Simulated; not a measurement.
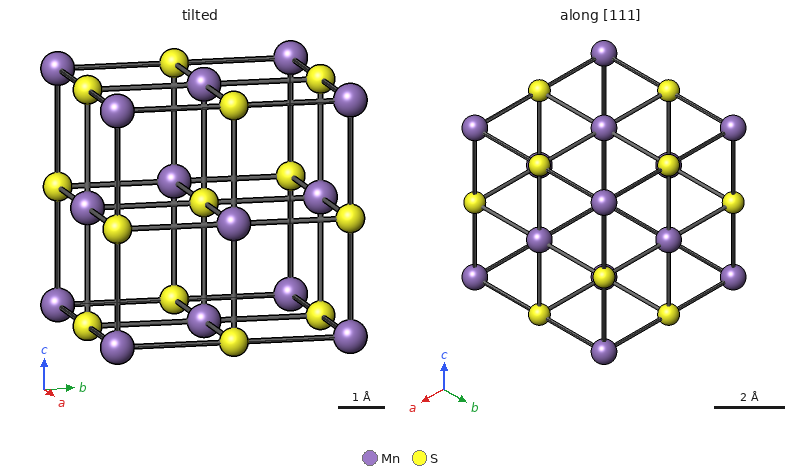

Drawn in the ball-and-stick manner and seen slightly off an axis and along [111]. The conventional unit cell is outlined; an atom on or near a face, edge or corner is repeated at each equivalent position. Cell: a = 5.240 Å, b = 5.240 Å, c = 5.240 Å, α = 90.00°, β = 90.00°, γ = 90.00°.

It has the composition MnS. The lattice is face-centred cubic and the space group Fm-3m (No. 225). The structure is of the kind named rock salt (NaCl type). Cell content 4 Mn, 4 S; Z = 4. The neighbours of Mn are six S in an octahedral arrangement at about 2.6 Å. Each S atom is coordinated by six Mn in an octahedral arrangement at about 2.6 Å. The bonds build a three-dimensional framework.

Provenance: a structure as deposited in the Crystallography Open Database. Earlier steps of the study may have refined or changed the cell and positions. It went into a calculation with the program.

Time and hardware: the run behind this (4 atoms in its input) took 72 s of wall time on 2 threads of Intel Xeon at 2.5 GHz (Skylake/Cascade Lake), with a peak memory of 0.46 GiB. The host was shared, so the time is rough. The program was a development build.
